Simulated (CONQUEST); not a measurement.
## A series of single points on SiC

System: SiC (F-43m, 4 atoms in the cell).
Method: Kohn-Sham DFT of a periodic cell, PBEsol, PseudoDojo NC PBEsol, no spin polarisation (CONQUEST 1.3).

The 7 runs differ only in the geometry, by an even scaling of the cell at fixed fractional positions. The structure derives from an entry of the Crystallography Open Database.

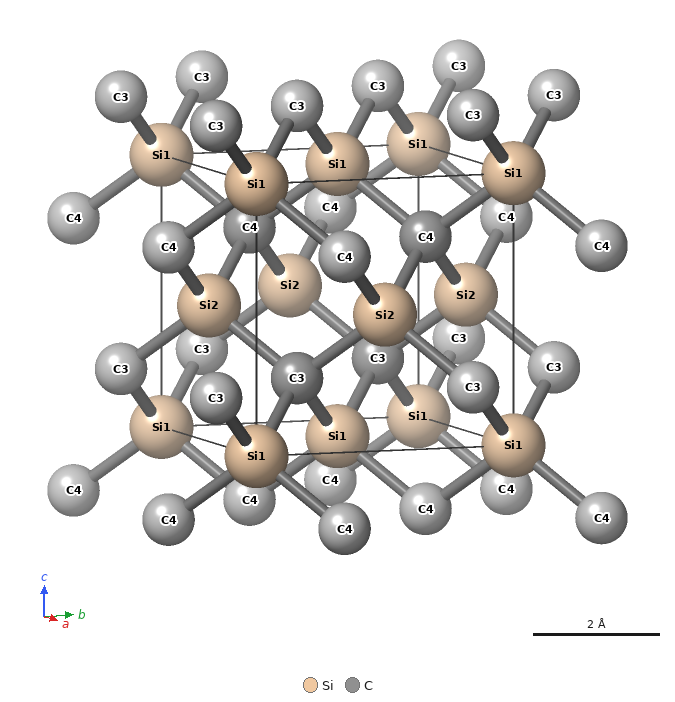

Figure 1. The structure of run 4 (ball-and-stick view of the cell 2 times as large as that of the calculation, set on its symmetry axes, seen slightly off an axis; neighbours outside the cell are drawn fainter; atoms are numbered from 1 in the order of the input). An atom can appear more than once, as a periodic image.

### Input of run 4
```
IO.Title SiC
IO.Coordinates coords.dat
IO.FractionalAtomicCoords T
IO.Iprint 2
IO.Iprint_init 1
General.NumberOfSpecies 2
General.PseudopotentialType hamann
AtomMove.TypeOfRun static
AtomMove.FullStress T
Grid.PointsAlongX 32
Grid.PointsAlongY 32
Grid.PointsAlongZ 48
DM.SolutionMethod diagon
Diag.MPMesh T
Diag.GammaCentred T
Diag.MPMeshX 9
Diag.MPMeshY 9
Diag.MPMeshZ 6
Diag.kT 0.00183747
minE.SCTolerance 1e-6
SC.MaxIters 100
IO.AtomChargeOutput T
%block ChemicalSpeciesLabel
1 28.090 Si
2 12.010 C
%endblock
```

Command:
```bash
OMP_NUM_THREADS=1 Conquest
```

Lattice vectors (Å) and fractional positions of run 4:
```
   3.081571    0.000000    0.000000
   0.000000    3.081571    0.000000
   0.000000    0.000000    4.358000
Si  0.000000  0.000000  0.000000
Si  0.500000  0.500000  0.500000
C   0.000000  0.500000  0.250000
C   0.500000  0.000000  0.750000
```

Run 2 has the same physical settings and fractional positions; its lattice vectors (Å) are:
```
   3.039923    0.000000    0.000000
   0.000000    3.039923    0.000000
   0.000000    0.000000    4.299101
```

### Results, with one run withheld

```tsv
run	volume per atom (Å³)	free energy per atom, from the lowest run given (meV)	pressure (GPa)	gap on the mesh (eV)
1	9.725	40.17	18.28	1.14
2	9.932	?	?	?
3	10.139	7.17	7.44	1.18
4	10.346	0.65	2.75	1.20
5	10.553	0.00	−1.49	1.21
6	10.760	4.22	−5.19	1.23
7	10.967	13.27	−8.77	1.25
```

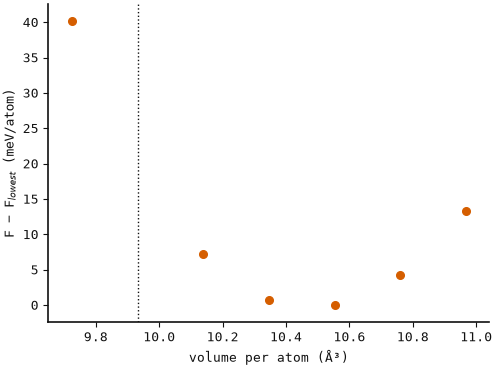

Figure 2. Free energy per atom of the runs given; the dotted line marks run 2.

What should run 2 give?

A cubic polynomial in V^(−2/3) (the Birch–Murnaghan form), fitted to the 6 runs given, misses them by at most 0.08 meV per atom. With x = V^(−2/3) − 0.20986 Å⁻², it reads F = −0.062865 + 718.52 x + 3.5428e+05 x² + 5.4502e+05 x³ (meV per atom). At run 2 it gives 20.08 meV per atom, and the run itself gives 20.10. The slope of the fit gives a pressure −dF/dV of 12.66 GPa there, and the run prints 12.72 GPa. The two needn't agree exactly: the fit is approximate, and the printed stress carries an error of its own. The fit has its minimum at 10.478 Å³ per atom, where V d²F/dV² gives 209 GPa: the bulk modulus at this level, since symmetry fixes the shape and the positions. The gap on the mesh goes, without turning, from 1.14 eV in run 1 to 1.25 eV in run 7; run 2 has 1.16 eV. These are gaps of this functional on this mesh, which can miss the band edges; they aren't the measured gap.

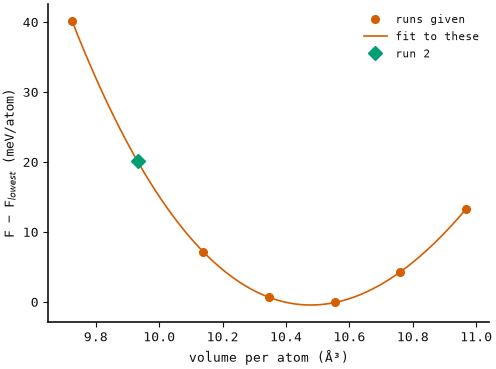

Figure 3. The fit and the withheld run.

### Some lines of the output (run 2)
```
[...]
      Using Fermi-Dirac smearing
          DFT Total Energy                 :       -20.316872394481436 Ha
          Free Energy (E-TS)               :       -20.488021971376014 Ha
          DFT Total Energy                 :       -20.478165664944576 Ha
          DFT Total Energy                 :       -20.483004994620771 Ha
          DFT Total Energy                 :       -20.483043924654240 Ha
          DFT Total Energy                 :       -20.483045221592590 Ha
          DFT Total Energy                 :       -20.483045453238240 Ha
          DFT Total Energy                 :       -20.483045454619766 Ha
      |* DFT total energy        =       -20.483045454619766 Ha
    force: Average pressure:     12.72286160 GPa
```

Notes: With a small basis of atomic orbitals these values can differ much from converged plane-wave results.

Cost: 7 timed runs behind this (PBEsol equation of state) needed 96 s to 1.8 min of wall time each (median 1.7 min), on one thread of AMD EPYC 7R43 (Zen 3). The hosts were shared with other jobs, which can slow a run.
